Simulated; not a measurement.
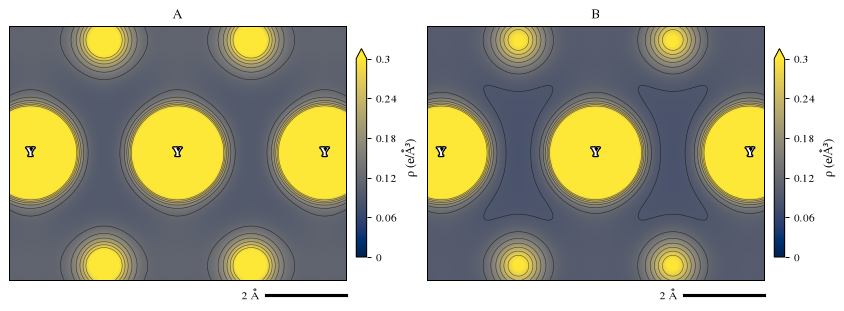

Y. The valence pseudo-density of two cells that differ in size and shape, on the (010) plane of each (indices in the axes of the calculation cell), at one length scale and on one colour scale: B has 35.7 Å³ an atom and A 32.4.

Space group P6₃/mmc.

These are results of DFT PBEsol, scalar-relativistic, plane waves, PAW, not measurements.

Core electrons are frozen (PAW), and the valence fields are smoothed inside the atomic spheres.

The larger cell:

```
CELL_PARAMETERS angstrom
3.83407 0.00000 0.00000
-1.91704 3.32041 0.00000
0.00000 0.00000 5.60372
ATOMIC_POSITIONS crystal
Y 0.33333 0.66667 0.25000
Y 0.66667 0.33333 0.75000
```

The smaller cell: a = 3.651 Å, b = 3.651 Å, c = 5.604 Å, α = 90.00°, β = 90.00°, γ = 120.00°.

Q: What does the compression do to the bonding and the properties?

A: From the larger cell to the smaller, one Y–Y contact goes from 3.83 to 3.65 Å, and the density at its midpoint from 0.08 to 0.1 e/Å³; the pressure goes from −4.5 to −1.3 GPa.

Run times: of two timed runs behind this (PBEsol single point; inputs of 2 atoms), the shorter took 8.1 s of wall time and the longer 8.9 s, on one thread of Arm Neoverse V2. The hosts were shared with other jobs. The program was a development build.
